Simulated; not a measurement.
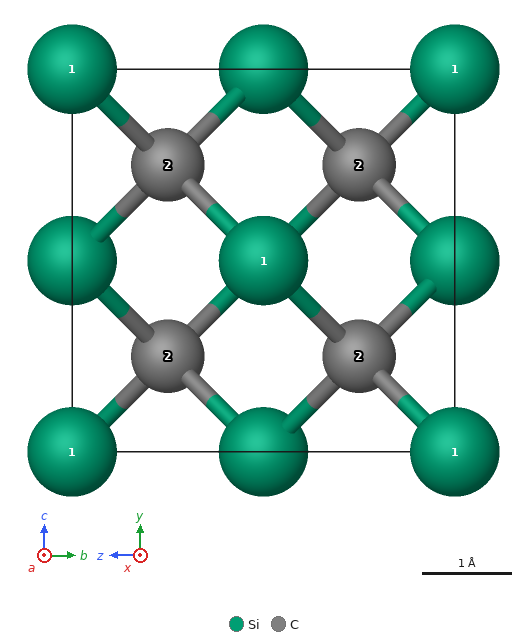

Energy scan for crystalline SiC (F-43m), in which the cell is strained equally along x and y and separately along z, with the atoms kept at their fractional coordinates. x, y and z are the Cartesian axes of the input. The picture shows the reference cell. The picture is a ball-and-stick view of the conventional cell (4 times the calculation's cell), seen along the a axis. Lengths and directions refer to the drawn axes.

Level of theory: DFT PBE, scalar-relativistic, plane waves, PAW. Set-up: plane-wave cutoff 420 eV; k-point mesh 12 × 12 × 12; occupations gaussian; smearing width 0.05 eV; no spin polarisation. Energies (free energies at the smearing named) are counted from the cell as listed in its source, which wasn't relaxed.

```
Si C
1.0
     0.00000    2.17400    2.17400
     2.17400    0.00000    2.17400
     2.17400    2.17400    0.00000
Si C
1 1
Cartesian
  0.0000 0.0000 0.0000
  3.2610 3.2610 3.2610
```

What energies does the calculation give on a grid with rows −0.030, −0.015, 0.000, 0.015, 0.030 and columns −0.030, −0.015, 0.000, 0.015, 0.030 (strain along x and y; strain along z)?

Rows: strain along x and y; columns: strain along z; values in meV/atom.

```csv
,−0.030,−0.015,0.000,0.015,0.030
−0.030,92.6,68.9,52.0,41.7,38.0
−0.015,47.8,29.4,17.4,11.6,11.9
0.000,21.1,7.6,0.0,−1.8,2.2
0.015,10.8,1.8,−1.7,0.2,7.5
0.030,15.6,10.7,10.9,16.2,26.5
```

In pairs of (strain along x and y; strain along z): the lowest computed point lies at (0.000, 0.015) (−1.8 meV/atom), the highest at (−0.030, −0.030) (92.6 meV/atom). The valley is tilted: raising the in-plane strain is made harder by raising the strain along z. Over the ranges scanned the energy rises more along the first axis, the in-plane strain. The pressure runs from −12.5 GPa at (0.030, 0.030) to 30.0 GPa at (−0.030, −0.030).

As a map, interpolated between the computed points (dots):

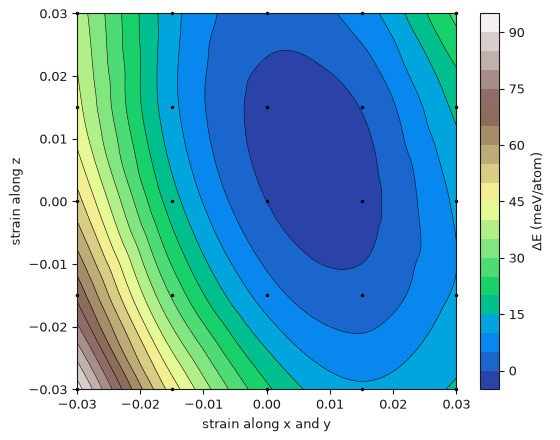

Timing: 25 of the runs behind this (PBE single point; inputs of 2 atoms) needed 1.5 to 4.5 s of wall time each (median 3.1 s), on one thread of Arm Neoverse V1. Launch command: `dft run input.yaml --threads 1 --pin off --max-ram 2560MiB --backend cpu --events-out ev --progress --plain --runs-dir out`. The hosts were shared with other jobs. The program was a development build.
